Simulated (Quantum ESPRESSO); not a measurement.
# MnO (Fm-3m) in Quantum ESPRESSO: reference runs

How does MnO come out in PBEsol? The cell is run as given.

Program: Quantum ESPRESSO 7.5. These are calculated values, not measurements. Logs are shortened: lines on timing, memory, paths and dates and some standing lists are left out, and cuts for length are marked.

**1. Starting point**

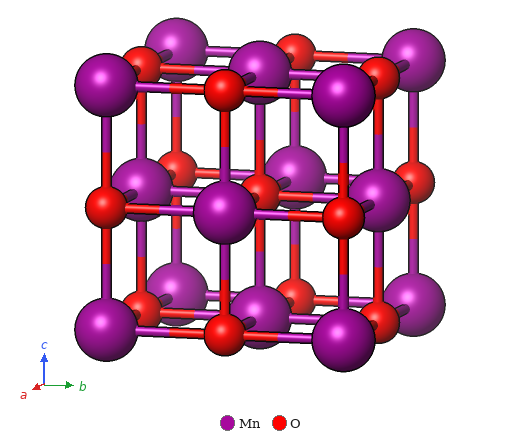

The structure, seen slightly off an axis (manganese purple, oxygen red).

The cell is a database's computed one.

**2. Single point, PBEsol, collinear spin, ferromagnetic start**

Input file pw.in:

```
&CONTROL
  calculation = 'scf'
  prefix = 'pwscf'
  outdir = './tmp'
  pseudo_dir = './pseudo'
  tprnfor = .true.
  tstress = .true.
  disk_io = 'low'
/
&SYSTEM
  ibrav = 0
  nat = 2
  ntyp = 2
  ecutwfc = 45
  ecutrho = 360
  nbnd = 20
  occupations = 'smearing'
  smearing = 'fd'
  degauss = 0.00367493
  nspin = 2
  starting_magnetization(1) = 0.2667
  starting_magnetization(2) = 0
/
&ELECTRONS
  conv_thr = 4d-10
  electron_maxstep = 120
  mixing_beta = 0.3
/
ATOMIC_SPECIES
Mn    54.9380 mn_pbesol_v1.5.uspp.F.UPF
O     15.9990 o_pbesol_v1.2.uspp.F.UPF
CELL_PARAMETERS angstrom
   0.0000000000    2.2239077028    2.2239077028
   2.2239077028    0.0000000000    2.2239077028
   2.2239077028    2.2239077028    0.0000000000
ATOMIC_POSITIONS crystal
Mn     0.0000000000    0.0000000000    0.0000000000
O      0.5000000000    0.5000000000    0.5000000000
K_POINTS automatic
10 10 10 0 0 0
```

Input file pp_density.in:

```
&INPUTPP
  prefix = 'pwscf'
  outdir = './tmp'
  filplot = 'density.dat'
  plot_num = 0
/
&PLOT
  nfile = 1
  filepp(1) = 'density.dat'
  iflag = 3
  output_format = 6
  fileout = 'density.cube'
/
```

Input file pp_potential.in:

```
&INPUTPP
  prefix = 'pwscf'
  outdir = './tmp'
  filplot = 'potential.dat'
  plot_num = 11
/
&PLOT
  nfile = 1
  filepp(1) = 'potential.dat'
  iflag = 3
  output_format = 6
  fileout = 'potential.cube'
/
```

Input file pp_spin.in:

```
&INPUTPP
  prefix = 'pwscf'
  outdir = './tmp'
  filplot = 'spin.dat'
  plot_num = 6
/
&PLOT
  nfile = 1
  filepp(1) = 'spin.dat'
  iflag = 3
  output_format = 6
  fileout = 'spin.cube'
/
```

Potentials or basis: GBRV 1.5 PBEsol.

The run is started by

```bash
$ OMP_NUM_THREADS=1 mpirun -n 2 pw.x -nk 2 -in pw.in > pw.out
$ OMP_NUM_THREADS=1 mpirun -n 1 pp.x -in pp_density.in > pp_density.out
$ OMP_NUM_THREADS=1 mpirun -n 1 pp.x -in pp_potential.in > pp_potential.out
$ OMP_NUM_THREADS=1 mpirun -n 1 pp.x -in pp_spin.in > pp_spin.out
```

pw.out:

```text
This program is part of the open-source Quantum ESPRESSO suite
     for quantum simulation of materials; please cite
[... 13 lines left out ...]
     --------------------
     sticks:   dense  smooth     PW     G-vecs:    dense   smooth      PW
     Sum         871     433    151                17153     5985    1139

     Using Slab Decomposition

     bravais-lattice index     =            0
     lattice parameter (alat)  =       5.9433  a.u.
     unit-cell volume          =     148.4489 (a.u.)^3
     number of atoms/cell      =            2
     number of atomic types    =            2
     number of electrons       =        21.00
     number of Kohn-Sham states=           20
     kinetic-energy cutoff     =      45.0000  Ry
     charge density cutoff     =     360.0000  Ry
     scf convergence threshold =      4.0E-10
     mixing beta               =       0.3000
     number of iterations used =            8  plain     mixing
     Exchange-correlation= SLA  PW   PSX  PSC
                           (   1   4  10   8   0   0   0)

     celldm(1)=   5.943341  celldm(2)=   0.000000  celldm(3)=   0.000000
     celldm(4)=   0.000000  celldm(5)=   0.000000  celldm(6)=   0.000000

     crystal axes: (cart. coord. in units of alat)
               a(1) = (   0.000000   0.707107   0.707107 )
               a(2) = (   0.707107   0.000000   0.707107 )
               a(3) = (   0.707107   0.707107   0.000000 )

     reciprocal axes: (cart. coord. in units 2 pi/alat)
               b(1) = ( -0.707107  0.707107  0.707107 )
               b(2) = (  0.707107 -0.707107  0.707107 )
               b(3) = (  0.707107  0.707107 -0.707107 )

     PseudoPot. # 1 for Mn read from file:
     mn_pbesol_v1.5.uspp.F.UPF
     Pseudo is Ultrasoft + core correction, Zval = 15.0
     Generated by new atomic code, or converted to UPF format
     Using radial grid of  859 points,  6 beta functions with:
                l(1) =   0
                l(2) =   0
                l(3) =   1
                l(4) =   1
                l(5) =   2
                l(6) =   2
     Q(r) pseudized with  8 coefficients,  rinner =    0.950   0.950   0.950
                                                       0.950   0.950

     PseudoPot. # 2 for O  read from file:
     o_pbesol_v1.2.uspp.F.UPF
     Pseudo is Ultrasoft + core correction, Zval =  6.0
     Generated by new atomic code, or converted to UPF format
     Using radial grid of  737 points,  5 beta functions with:
                l(1) =   0
                l(2) =   0
                l(3) =   1
                l(4) =   1
                l(5) =   2
     Q(r) pseudized with  8 coefficients,  rinner =    0.900   0.900   0.900
                                                       0.900   0.900

     atomic species   valence    mass     pseudopotential
     Mn               15.00    54.93800     Mn( 1.00)
     O                 6.00    15.99900     O ( 1.00)

     Starting magnetic structure
     atomic species   magnetization
     Mn              0.267
     O               0.000

     48 Sym. Ops., with inversion, found

   Cartesian axes

     site n.     atom                  positions (alat units)
         1        Mn     tau(   1) = (   0.0000000   0.0000000   0.0000000  )
         2        O      tau(   2) = (   0.7071068   0.7071068   0.7071068  )

     number of k points=    47  Fermi-Dirac smearing, width (Ry)=  0.0037
                       cart. coord. in units 2pi/alat
        k(    1) = (   0.0000000   0.0000000   0.0000000), wk =   0.0010000
        k(    2) = (   0.0707107   0.0707107  -0.0707107), wk =   0.0080000
        k(    3) = (   0.1414214   0.1414214  -0.1414214), wk =   0.0080000
        k(    4) = (   0.2121320   0.2121320  -0.2121320), wk =   0.0080000
        k(    5) = (   0.2828427   0.2828427  -0.2828427), wk =   0.0080000
        k(    6) = (  -0.3535534  -0.3535534   0.3535534), wk =   0.0040000
[... 39 lines left out ...]
        k(   46) = (  -0.0707107  -0.3535534   0.6363961), wk =   0.0240000
        k(   47) = (  -0.7071068   0.2828427   0.0000000), wk =   0.0120000

     Dense  grid:    17153 G-vectors     FFT dimensions: (  36,  36,  36)

     Smooth grid:     5985 G-vectors     FFT dimensions: (  25,  25,  25)

     Check: negative core charge=   -0.000018
     Generating pointlists ...
     new r_m :   0.2917 (alat units)  1.7336 (a.u.) for type    1
     new r_m :   0.2917 (alat units)  1.7336 (a.u.) for type    2

     Initial potential from superposition of free atoms

     starting charge      20.4999, renormalised to      21.0000
     Starting wfcs are   17 randomized atomic wfcs +    3 random wfcs

     Self-consistent Calculation

     iteration #  1     ecut=    45.00 Ry     beta= 0.30
     Davidson diagonalization with overlap
     ethr =  1.00E-02,  avg # of iterations =  5.1

     total energy              =    -243.12727450 Ry
     estimated scf accuracy    <       0.76002236 Ry

     total magnetization       =     4.28 Bohr mag/cell
     absolute magnetization    =     4.28 Bohr mag/cell

     iteration #  2     ecut=    45.00 Ry     beta= 0.30
     Davidson diagonalization with overlap
     ethr =  3.62E-03,  avg # of iterations =  1.5

     total energy              =    -243.30854313 Ry
     estimated scf accuracy    <       0.09551773 Ry

     total magnetization       =     4.38 Bohr mag/cell
     absolute magnetization    =     4.38 Bohr mag/cell
[... 89 lines left out ...]
     total energy              =    -243.33191909 Ry
     estimated scf accuracy    <       0.00000002 Ry

     total magnetization       =     4.78 Bohr mag/cell
     absolute magnetization    =     4.78 Bohr mag/cell

     iteration # 11     ecut=    45.00 Ry     beta= 0.30
     Davidson diagonalization with overlap
     ethr =  7.79E-11,  avg # of iterations =  1.4

     negative rho (up, down):  0.000E+00 2.969E-04

     Magnetic moment per site  (integrated on atomic sphere of radius R)
     atom   1 (R=0.292)  charge= 12.5936  magn=  4.0501
     atom   2 (R=0.292)  charge=  5.9146  magn=  0.2342

     End of self-consistent calculation

 ------ SPIN UP ------------

          k = 0.0000 0.0000 0.0000 (   749 PWs)   bands (ev):

   -68.2404 -37.0869 -37.0869 -37.0869  -7.0367   9.3661   9.3661   9.3661
     9.9553   9.9553   9.9553  10.4850  10.4850  12.5393  26.8954  29.2092
    29.2092  29.2092  32.5930  32.5930

          k = 0.0707 0.0707-0.0707 (   743 PWs)   bands (ev):

   -68.2398 -37.0931 -37.0876 -37.0876  -6.9496   8.4886   8.8324   8.8324
    10.0732  10.0732  10.2064  11.0269  11.0269  13.2427  25.7972  28.8672
    28.8672  29.4586  31.9353  31.9353

          k = 0.1414 0.1414-0.1414 (   769 PWs)   bands (ev):

   -68.2381 -37.1094 -37.0898 -37.0898  -6.7128   7.1437   8.1026   8.1026
    10.2868  10.2868  10.4635  11.8842  11.8842  14.5546  23.8367  27.6792
    27.6792  29.8870  31.8606  31.8606

          k = 0.2121 0.2121-0.2121 (   763 PWs)   bands (ev):
[... 155 lines left out ...]
          k = 0.0000-0.5657 0.5657 (   746 PWs)   bands (ev):

   -68.2317 -37.1386 -37.1201 -37.1072  -6.0059   6.2489   6.9130   7.7357
     9.8593  11.0499  11.1974  11.4869  11.8483  18.9718  20.8893  21.7880
    26.3038  27.9123  35.4353  37.9247

          k =-0.7071 0.0000 0.0000 (   740 PWs)   bands (ev):

   -68.2316 -37.1450 -37.1107 -37.1107  -6.0655   6.0843   8.3113   8.3113
     8.9278  10.9191  11.1467  11.1467  11.2749  18.0331  20.8379  23.3758
    26.6181  26.6181  36.9963  39.0151

          k = 0.2828 0.1414 0.0000 (   766 PWs)   bands (ev):

   -68.2368 -37.1150 -37.0978 -37.0921  -6.5495   6.5098   7.9004   8.1347
     9.9984  10.6828  10.9349  11.1052  12.2770  15.7745  23.6716  24.9776
    27.4539  28.6303  33.1669  34.4860

          k = 0.3536 0.2121-0.0707 (   759 PWs)   bands (ev):

   -68.2351 -37.1289 -37.1029 -37.0946  -6.2981   5.8853   7.3836   7.6311
    10.2245  10.8183  11.0764  11.6178  12.8357  16.8590  22.2319  23.7632
    26.3861  29.6719  33.9849  34.4908

          k =-0.2828-0.4243 0.5657 (   759 PWs)   bands (ev):

   -68.2336 -37.1407 -37.1057 -37.0975  -6.0836   5.4165   7.0225   7.2632
    10.4996  10.8902  11.1894  12.1916  13.0711  17.6940  20.9933  23.2403
    25.5449  30.9130  33.6105  34.7212

          k =-0.2121-0.3536 0.4950 (   754 PWs)   bands (ev):
[... 65 lines left out ...]
          k =-0.0707-0.3536 0.6364 (   746 PWs)   bands (ev):

   -68.2318 -37.1316 -37.1248 -37.1082  -5.9705   6.2740   6.6929   7.1136
    10.6675  10.7405  11.1717  11.4213  12.3758  20.1297  20.5856  21.4735
    24.4788  31.3209  31.7184  39.0769

          k =-0.7071 0.2828 0.0000 (   752 PWs)   bands (ev):

   -68.2316 -37.1332 -37.1226 -37.1113  -5.9753   6.4381   6.9305   7.0212
    10.4514  10.9419  11.1474  11.1906  12.1587  19.7502  21.0487  21.6196
    24.2934  30.1674  33.0207  38.6188

 ------ SPIN DOWN ----------

          k = 0.0000 0.0000 0.0000 (   749 PWs)   bands (ev):

   -63.3224 -32.2748 -32.2748 -32.2748  -6.5491   9.8094   9.8094   9.8094
    13.8644  13.9241  13.9241  13.9241  14.5780  14.5780  27.6200  30.8102
    30.8102  30.8102  34.9316  34.9316

          k = 0.0707 0.0707-0.0707 (   743 PWs)   bands (ev):

   -63.3216 -32.2829 -32.2757 -32.2757  -6.4648   9.1920   9.6148   9.6148
    13.9573  14.0438  14.0438  14.5121  14.8243  14.8243  26.9644  30.5020
    30.5020  30.8512  33.9665  33.9665

          k = 0.1414 0.1414-0.1414 (   769 PWs)   bands (ev):

   -63.3196 -32.3041 -32.2783 -32.2783  -6.2363   7.9938   9.1786   9.1786
    14.1097  14.3446  14.3446  15.4277  15.4277  15.7697  25.3782  29.3558
    29.3558  31.3006  33.6044  33.6044

          k = 0.2121 0.2121-0.2121 (   763 PWs)   bands (ev):
[... 155 lines left out ...]
          k = 0.0000-0.5657 0.5657 (   746 PWs)   bands (ev):

   -63.3117 -32.3405 -32.3172 -32.3002  -5.5485   6.9400   7.7924   8.6010
    13.2327  15.4648  15.4967  15.5488  15.7761  20.8678  22.0147  23.5576
    27.8221  29.5026  36.3610  39.3110

          k =-0.7071 0.0000 0.0000 (   740 PWs)   bands (ev):

   -63.3116 -32.3487 -32.3048 -32.3048  -5.6030   6.7108   8.8218   8.8218
    12.3049  15.1807  15.3841  15.6338  15.6338  20.0556  21.8298  25.4561
    28.1016  28.1016  38.4721  40.0537

          k = 0.2828 0.1414 0.0000 (   766 PWs)   bands (ev):

   -63.3180 -32.3112 -32.2885 -32.2811  -6.0783   7.4514   8.9695   9.0470
    13.6958  14.7351  14.8299  14.9087  15.5824  17.3402  25.2745  26.7292
    29.2278  30.1380  34.4304  36.1673

          k = 0.3536 0.2121-0.0707 (   759 PWs)   bands (ev):

   -63.3158 -32.3293 -32.2950 -32.2841  -5.8367   6.8135   8.5111   8.6717
    13.9380  14.9669  15.1471  15.3241  16.2433  18.2848  23.8973  25.4468
    28.0358  31.1540  35.3800  35.9879

          k =-0.2828-0.4243 0.5657 (   759 PWs)   bands (ev):

   -63.3141 -32.3445 -32.2984 -32.2877  -5.6312   6.3382   8.1303   8.4222
    14.3519  15.1659  15.2201  15.8334  16.6146  19.0617  22.6457  24.8486
    27.0832  32.3405  35.0451  36.1084

          k =-0.2121-0.3536 0.4950 (   754 PWs)   bands (ev):
[... 65 lines left out ...]
          k =-0.0707-0.3536 0.6364 (   746 PWs)   bands (ev):

   -63.3119 -32.3319 -32.3228 -32.3017  -5.5168   7.1184   7.5171   8.1140
    14.4800  14.5220  15.4751  15.5880  16.2200  21.9263  22.0306  22.9692
    26.0431  32.6306  33.0515  40.2274

          k =-0.7071 0.2828 0.0000 (   752 PWs)   bands (ev):

   -63.3116 -32.3336 -32.3200 -32.3058  -5.5200   7.1777   7.7511   7.9992
    13.9345  14.9059  15.3617  15.6352  16.0695  21.6108  22.3394  23.2226
    25.8733  31.5918  34.2129  40.0376

     the Fermi energy is    13.1740 ev

!    total energy              =    -243.33191912 Ry
     estimated scf accuracy    <          3.7E-10 Ry
     smearing contrib. (-TS)   =      -0.00057853 Ry
     internal energy E=F+TS    =    -243.33134059 Ry

     The total energy is F=E-TS. E is the sum of the following terms:
     one-electron contribution =    -109.51452369 Ry
     hartree contribution      =      65.60714223 Ry
     xc contribution           =     -33.71597908 Ry
     ewald contribution        =    -165.70798005 Ry

     total magnetization       =     4.78 Bohr mag/cell
     absolute magnetization    =     4.78 Bohr mag/cell

     convergence has been achieved in  11 iterations

     negative rho (up, down):  0.000E+00 2.969E-04

     Forces acting on atoms (cartesian axes, Ry/au):

     atom    1 type  1   force =     0.00000000   -0.00000000   -0.00000000
     atom    2 type  2   force =     0.00000000    0.00000000    0.00000000

     Total force =     0.000000     Total SCF correction =     0.000000

     Computing stress (Cartesian axis) and pressure

     negative rho (up, down):  0.000E+00 2.969E-04
          total   stress  (Ry/bohr**3)                   (kbar)     P=      -68.75
  -0.00046737   0.00000000   0.00000000          -68.75        0.00        0.00
   0.00000000  -0.00046737   0.00000000            0.00      -68.75        0.00
   0.00000000   0.00000000  -0.00046737            0.00        0.00      -68.75

=------------------------------------------------------------------------------=
   JOB DONE.
=------------------------------------------------------------------------------=
```

It took 14 s on 2 MPI ranks of Intel Xeon Platinum 8488C (Sapphire Rapids), shared host; peak memory 0.18 GiB.

Results:

- Free energy: -3310.6994 eV
- Pressure: -6.9 GPa
- Band gap on the k mesh: none (metal or under the smearing width)
- Net moment: 4.78 μB per cell
- Absolute moment: 4.78 μB per cell
- Site moments: Mn +4.05; O +0.23 μB
- Valence electrons inside the program's atomic spheres: Mn 12.59; O 5.91

Levels at points of the mesh, in eV from the Fermi level:
Spin up:
```csv
k point,band 11,band 12,band 13,band 14,band 15,band 16
"(0.00, 0.00, 0.00)",-3.22,-2.69,-2.69,-0.63,13.72,16.04
"(0.00, 0.00, -0.50)",-1.87,0.21,0.21,3.30,7.61,11.65
"(0.00, -0.50, -0.50)",-2.03,-2.03,-1.90,4.86,7.66,10.20
```
Spin down:
```tsv
k point	band 5	band 6	band 7	band 8	band 9	band 10	band 11	band 12
(0.00, 0.00, 0.00)	-19.72	-3.36	-3.36	-3.36	0.69	0.75	0.75	0.75
(0.00, 0.00, -0.50)	-18.74	-7.43	-4.86	-4.86	1.96	2.01	2.01	3.70
(0.00, -0.50, -0.50)	-18.78	-6.46	-4.35	-4.35	-0.87	2.01	2.21	2.46
```

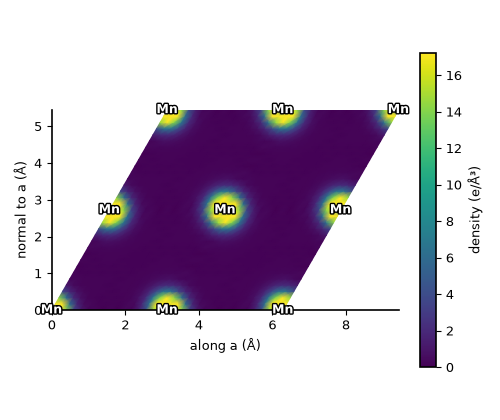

Electron density as the program wrote it (valence pseudo-density) in the ac plane at y = 0.000 (fractional), which holds Mn.

Caveat: a cell with one magnetic atom can't hold antiferromagnetic order, which such compounds often take; semilocal functionals often make such compounds metallic where correlation or magnetic order opens a gap, which also shifts bond lengths. With open d or f shells a metallic result of PBEsol can be an artefact of self-interaction; +U or a hybrid may open a gap.
